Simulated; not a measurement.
Start from this file.

```cif
data_structure
_symmetry_space_group_name_H-M 'I 4 m m'
_symmetry_Int_Tables_number 107
_cell_length_a 4.8411
_cell_length_b 4.8411
_cell_length_c 7.4591
_cell_angle_alpha 90.000
_cell_angle_beta 90.000
_cell_angle_gamma 90.000
_cell_volume 174.81
loop_
_atom_site_label
_atom_site_type_symbol
_atom_site_symmetry_multiplicity
_atom_site_Wyckoff_symbol
_atom_site_fract_x
_atom_site_fract_y
_atom_site_fract_z
_atom_site_occupancy
Na1 Na 4 b 0.00000 0.50000 0.24377 1
Se1 Se 2 a 0.00000 0.00000 0.01246 1
```

Question: Say what kind of structure these coordinates give.

Answer: Formula: Na2Se. The symmetry is that of I4mm (No. 107), on a body-centred tetragonal lattice. The cell has 6 atoms, namely 4 Na, 2 Se. The coordination shell of Na holds four Se in a distorted tetrahedral arrangement at 2.97 to 3.14 Å. Se bonds to eight Na in a cubic arrangement at 2.97 to 3.14 Å. The bonds build a three-dimensional framework.

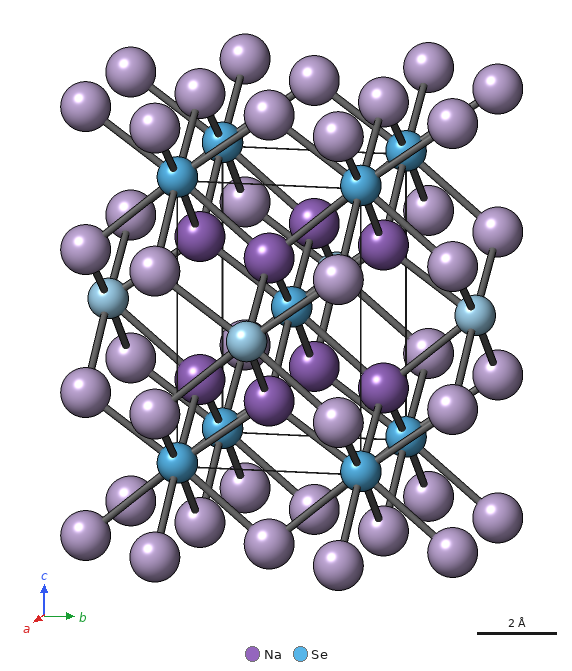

View slightly off an axis, drawn as a ball-and-stick model. The lines enclose the conventional unit cell; boundary atoms appear with their images. Bonds that leave the box are completed with the atoms at their other ends, in fainter colours.

The structure comes from a structure as deposited in the Crystallography Open Database. The cell was then strained or its atoms displaced on purpose. It went into a calculation with the program.

Time and hardware: the PBEsol single point behind this (3 atoms in its input) took 22 s of wall time on one thread (processor not recorded). Launch command: `dft run input.yaml --threads 1 --pin off --max-ram 1331MiB --backend cpu --events-out ev --progress --plain --runs-dir out`. The program was a development build.
